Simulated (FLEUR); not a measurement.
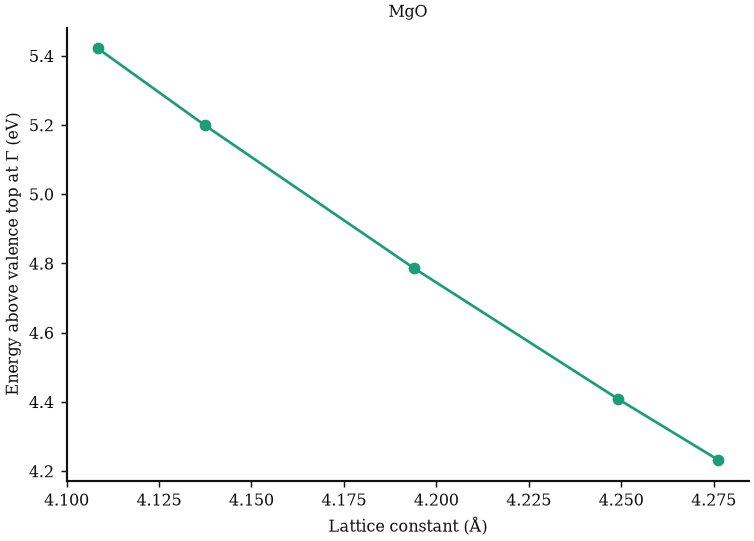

Lowest conduction level at Γ, counted from the valence-band top at Γ.

System: rocksalt MgO, space group Fm-3m (No. 225), 2 atoms in the primitive cell. The cell is scaled uniformly. Level of theory: LDA, all-electron, no spin polarisation, no spin-orbit coupling, 11×11×11 k mesh; code FLEUR.

Question: How does this level move from a = 4.108 Å to a = 4.276 Å?

Answer: Γ falls by 1.19 eV.

Question: What is the deformation potential dE/d ln V?

Answer: A straight line against ln V has a slope of −9.9 eV at Γ.

The values:
```csv
cell,Γ (eV)
a = 4.108 Å,5.42
a = 4.137 Å,5.20
a = 4.194 Å,4.79
a = 4.249 Å,4.41
a = 4.276 Å,4.23
```

LDA, GGA and most meta-GGA functionals understate gaps. The cell is a database's computed one.

Timing: 5 timed runs behind this (LDA equation of state; inputs of 2 atoms) took 14 to 16 s of wall time each (median 16 s), on one thread of Intel Xeon 6975P-C (Granite Rapids). The hosts were shared with other jobs.
